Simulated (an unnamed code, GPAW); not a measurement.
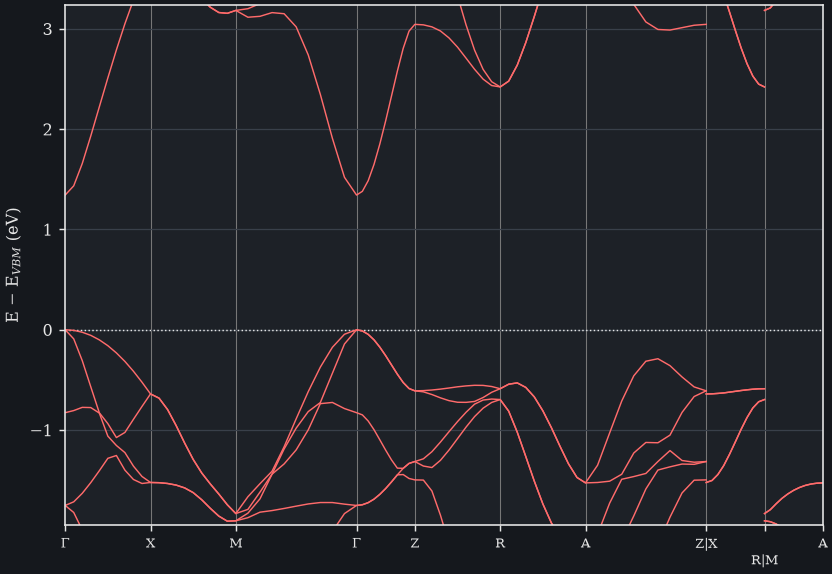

Band structure. Energies are counted from the top of the valence band.

**Which system does the plot belong to?**
A. RuN$_{2}$, space group Pnnm, 6 atoms in the cell (a = 4.11 Å, b = 4.93 Å, c = 2.72 Å, α = 90.00°, β = 90.00°, γ = 90.00°); r2SCAN
B. AgI, space group P4/nmm, 4 atoms in the cell, relaxed with r2SCAN+rVV10 (a = 4.395 Å, c = 6.431 Å (tetragonal axes)); PBE
C. rocksalt YbSe, space group Fm-3m, 2 atoms in the primitive cell (cubic a = 5.867 Å); PBEsol

B. The bands leave a gap. The gap along this path is 1.34 eV and direct: both edges lie at Γ. Two bands meet at the valence-band top at Γ: it is doubly degenerate (spin aside). The direct gaps are 3.65 eV at Z, 3.01 eV at R and 1.34 eV at Γ. A primitive tetragonal lattice: the path Γ–X–M–Γ–Z–R–A–Z|X–R|M–A runs through the special points of its Brillouin zone.

unnamed code; PBE, unnamed-code PAW set, no spin polarisation, no spin-orbit coupling, 6×6×4 k mesh, 420 eV cutoff.

Spin-orbit coupling is left out, which matters for I. LDA, GGA and most meta-GGA functionals understate gaps. The usual form of AgI is wurtzite or zincblende.
